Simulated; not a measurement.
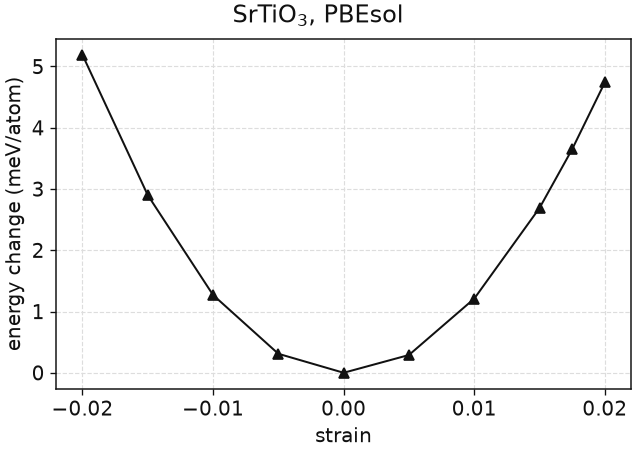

The picture above shows the energy change against strain for SrTiO₃, space group I4/mcm (No. 140).

Starting cell:
```xyz
10
Lattice="-2.7435 2.7435 3.9043 2.7435 -2.7435 3.9043 2.7435 2.7435 -3.9043" Properties=species:S:1:pos:R:3 pbc="T T T"
Sr    0.0000    2.7435    1.9522
Sr    2.7435    0.0000    1.9522
Ti    0.0000    0.0000    0.0000
Ti    0.0000    0.0000    3.9043
O     0.0000    0.0000    1.9522
O     0.0000    0.0000    5.8565
O     1.2365    3.9801    0.0000
O     1.5070    1.2365    0.0000
O     1.5070   -1.2365    3.9043
O     1.2365    1.5070    3.9043
```

Method: homogeneous strain of a crystal along one Voigt pattern with engineering shear, fractional coordinates fixed, by plane-wave density functional theory with PAW datasets, free energies less that of the undisturbed cell, pressure positive in compression; scalar-relativistic. Level: PBEsol, no spin polarisation.

wave cutoff 420 eV; k mesh 8×8×8; occupations Gaussian; smearing width 0.05 eV; k shift (0, 0, 0) (mesh steps); start relaxed; strain pattern (0, 1, 0, 0, 0, 0) (xx yy zz yz xz xy with engineering shear).

From this curve and the settings, what does the calculation give for the tensile stress summed over the strain pattern, pressure and gap on the k mesh at the same points?

The tensile stress summed over the strain pattern rises from −7.2 GPa at strain −0.0200 to 6.3 GPa at 0.0200, and changes sign near 0.0000. The pressure falls from 3.970 GPa at strain −0.0200 to −3.457 GPa at 0.0200, and changes sign near 0.0001. The gap on the k mesh stays open and runs from 1.982 eV at strain −0.0200 to 1.900 eV at 0.0200.

```
 strain  tensile stress summed over the strain pattern (GPa)  pressure (GPa)  gap on the k mesh (eV)
-0.0200                                                 -7.2           3.970                   1.982
-0.0150                                                 -5.3           2.930                   1.979
-0.0100                                                 -3.5           1.924                   1.976
-0.0050                                                 -1.7           0.951                   1.972
 0.0000                                                  0.0           0.010                   1.968
 0.0050                                                  1.7          -0.901                   1.951
 0.0100                                                  3.3          -1.782                   1.934
 0.0150                                                  4.8          -2.633                   1.917
 0.0175                                                  5.6          -3.048                   1.908
 0.0200                                                  6.3          -3.457                   1.900
```

Timing: 10 of the runs behind this (PBEsol single point; inputs of 10 atoms) took 31 to 51 s of wall time each (median 35 s), on 2 threads of Intel Xeon at 2.5 GHz (Skylake/Cascade Lake). Launch command: `dft run input.yaml --threads 2 --pin off --max-ram 5120MiB --backend cpu --events-out ev --progress --plain --runs-dir out`. The hosts were shared with other jobs. The program was a development build.
